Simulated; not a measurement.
The structure in question:

```
Hf Tc
1.0
     3.20381    0.00000    0.00000
     0.00000    3.20381    0.00000
     0.00000    0.00000    3.20381
Hf Tc
1 1
Direct
  0.00000 0.00000 0.00000
  0.50000 0.50000 0.50000
```

### Say what kind of structure these coordinates give.

The solid is HfTc. The structure has Pm-3m (No. 221) symmetry and a primitive cubic lattice. The prototype is caesium chloride (CsCl, B2) type. Content of the cell: 1 Hf, 1 Tc (Z = 1). Hf is surrounded by eight Tc in a cubic arrangement at 2.77 Å. Tc sits among eight Hf in a cubic arrangement at 2.77 Å. Some metal-metal contacts may not be counted. The bonds build a three-dimensional framework.

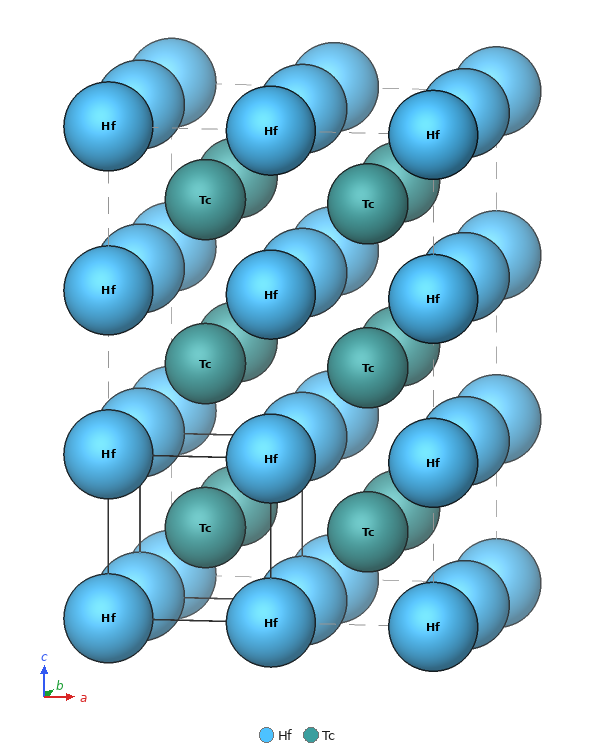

The crystal in a spheres-only representation, seen slightly off an axis. The drawing covers 2×2×3 cells, and the solid lines enclose one conventional unit cell. Colours: hafnium blue, technetium teal.

Starting structure: a structure as deposited in the Crystallography Open Database. The cell was then strained or its atoms displaced on purpose. It was run through an electronic-structure code as a DFT input.

At this level of theory the cell isn't at rest (compressed, at 12 GPa), so its distances can differ from those at equilibrium, the more so the softer the solid.

Cost: the run behind this (2 atoms in its input) took 29 s of wall time on one thread of AMD EPYC 7R43 (Zen 3), with a peak memory of 0.74 GiB. Command: `dft run input.yaml --threads 1 --pin off --max-ram 2048MiB --backend cpu --events-out ev --progress --plain --runs-dir out`. The host was shared, and the program was a development build.
